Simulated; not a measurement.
System: BeCo, space group Pm-3m (No. 221).

The given structure:
```xyz
2
Lattice="2.5928 0.0000 0.0000 0.0000 2.5928 0.0000 0.0000 0.0000 2.5928" Properties=species:S:1:pos:R:3 pbc="T T T"
Be    0.0000    0.0000    0.0000
Co    1.2964    1.2964    1.2964
```

Input of one of the runs behind the figure:
```
crystal:
  lattice:
    - [2.5928033754, 0.0, 0.0]
    - [0.0, 2.5928033754, 0.0]
    - [0.0, 0.0, 2.5928033754]
  atoms:
    - { symbol: Be, position: [0.0, 0.0, 0.0] }
    - { symbol: Co, position: [0.5, 0.5, 0.5], spin: 0.47 }
basis:
  ecutwfc: 420
kpoints:
  mp_grid: { grid: [16, 16, 16] }
hamiltonian:
  xc: pbe
scf:
  occupations: { method: gaussian, width: 0.1 }
output:
  forces: true
  stress: true
  eigenvalues: true
  populations: true
magnetization:
  spin_polarized: true
```

Computed with an electronic-structure code: energy, stress and cell of a relaxed crystal along a series of strains, atoms and what the cell freedom names relaxed within the symmetry; stress is positive in compression; plane waves with PAW datasets, Γ-centred k mesh; energies extrapolated to zero smearing. Level: PBE, collinear spin. The state reached is ferromagnetic.

wave cutoff 420 eV; k mesh 16×16×16; occupations Gaussian; smearing width 0.1 eV; strain kind uniaxial along c; cell freedom lengths a and b free, angles held.

Describe the result: the energy change and stress zz against strain. The strain takes the values −3, −2, −1, 0, 1, 2, 3 %.

The energy rises on both sides of the starting structure, which is therefore the lowest of these points. The energy change is 6.09 meV/atom at strain −3 % and 5.11 meV/atom at 3 %; the lowest computed point is at strain 0 % (0.00 meV/atom), and no other minimum shows. The stress zz falls from 7.64 GPa at strain −3 % to −6.13 GPa at 3 %, and changes sign near 0 %. The solid is metallic at every point.

| strain (%) | energy change (meV/atom) | stress zz (GPa) |
| --- | --- | --- |
| −3 | 6.09 | 7.64 |
| −2 | 2.62 | 4.91 |
| −1 | 0.63 | 2.36 |
| 0 | 0.00 | 0.02 |
| 1 | 0.60 | −2.18 |
| 2 | 2.33 | −4.22 |
| 3 | 5.11 | −6.13 |

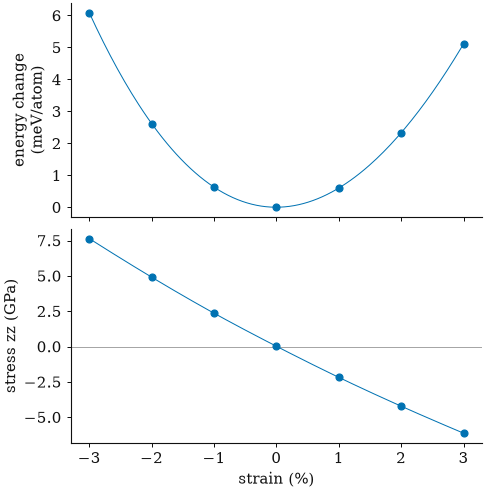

Wall time of the runs with 2 atoms in the input: PBE single point, 10 s; PBE cell relaxation (6 runs), 69 to 73 s each. They ran on one thread (processor not recorded). The times give a sense of scale, and aren't a controlled comparison. The program was a development build.
